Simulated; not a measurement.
## Electronic structure of CdSe in real space

Input

```
crystal:
  lattice:
    - [0.0, 2.8461812552, 2.8461812552]
    - [2.8461812552, 0.0, 2.8461812552]
    - [3.0049981693, 3.0049981693, -0.158816914]
  atoms:
    - { symbol: Cd, position: [0.0, 0.0, 0.0] }
    - { symbol: Se, position: [0.75, 0.75, 0.75] }
basis:
  ecutwfc: 420
kpoints:
  mp_grid: { grid: [10, 10, 10] }
hamiltonian:
  xc: pbe
scf:
  occupations: { method: gaussian, width: 0.05 }
output:
  forces: true
  stress: true
  eigenvalues: true
  write_density: true
  write_potential: true
  elf: true
  volumetric_format: npy
```

Run with:

```sh
dft run input.yaml --threads 1 --pin off --max-ram 2048MiB --backend cpu --events-out ev --progress --plain --runs-dir out
```

Below, planes, directions and counts refer to the conventional cell (a = 4.03 Å, b = 4.03 Å, c = 10.68 Å, α = 90.00°, β = 90.00°, γ = 120.00°).

Space group R3m; a cell that goes back to a database of computed crystals (as listed there, or changed since), not necessarily the ambient phase; not relaxed (largest force 0.9 eV/Å); computed pressure about 12 GPa in this cell.

All numbers below come from DFT PBE, scalar-relativistic, plane waves, PAW.

Core electrons are frozen (PAW), and the valence fields are smoothed inside the atomic spheres.

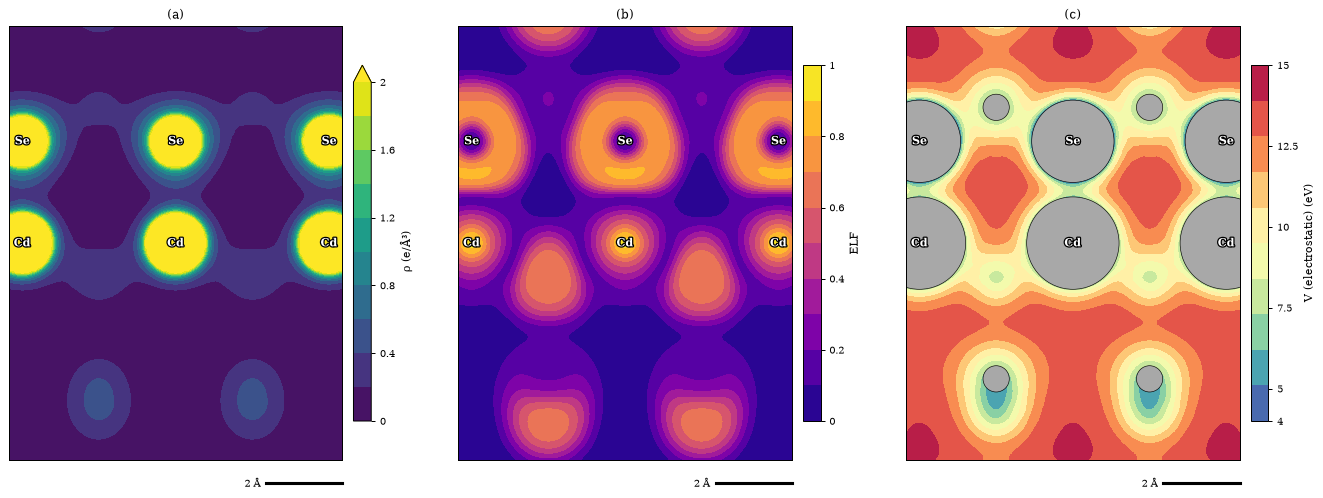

Figure 1. (a) valence pseudo-density; (b) ELF; (c) electrostatic potential (local pseudopotential plus Hartree) felt by an electron on the (100) plane of the conventional cell. Grey discs cover the atomic cores in the potential map.

> Read the bonding off the picture.

- The plane passes through Cd and Se nuclei.
- Cd–Se (2.67 Å): ρ is about 0.36 e/Å³ halfway; the ELF is about 0.35 at the midpoint and 0.15 at its lowest between the atoms.
- Between the atoms the lowest density in this plane is 0.01 e/Å³.
- The features right at Cd lie inside the PAW spheres, where the map follows smoothed inner orbitals and isn't to be read closely.
- Outside the cores the potential energy rises away from the atoms and is highest about 2.5 Å from the nearest atoms; its zero is arbitrary.

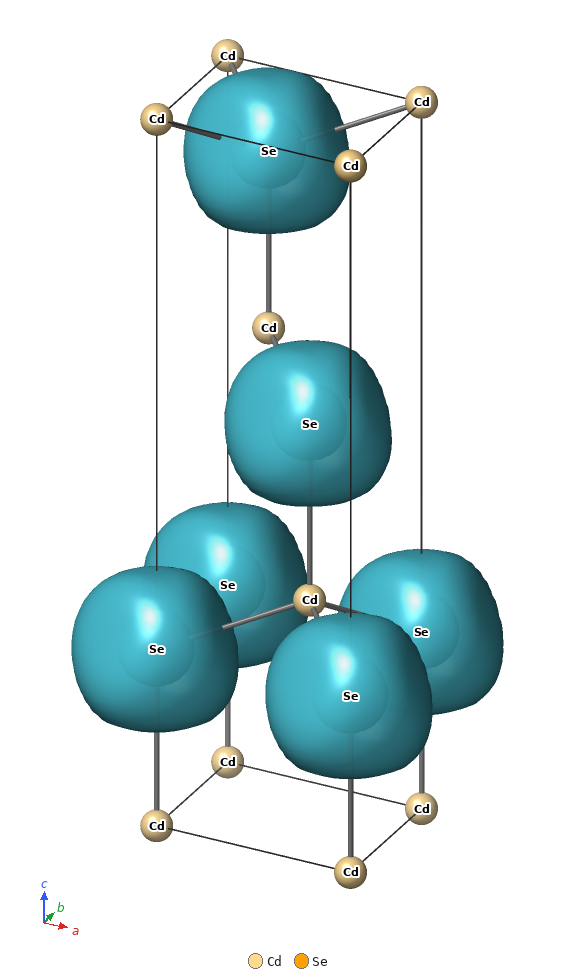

Figure 2. Isosurface of the electron localisation function at 0.65 (cyan), seen at an oblique angle. Core shells and regions of very low density are left out. Sticks mark near contacts.

> Where are the electrons localised?

At this value the surface marks out three regions wrapped around Se (the valence shell of each), counted in one cell of 6 atoms. Any copies at cell faces, edges or corners count once.


Cd–Se (2.49 Å): the ELF is about 0.35 at the midpoint.

> Does the calculation give a band gap?

It is gapped, with a Kohn–Sham gap of 0.70 eV on the k-point mesh, an upper bound to the gap of this method.

Cost: the PBE single point behind this (2 atoms in its input) took 5.8 s (wall time) on one thread of Intel Xeon 6975P-C (Granite Rapids), with a peak memory of 0.47 GiB. The host was shared with other jobs. The program was a development build.
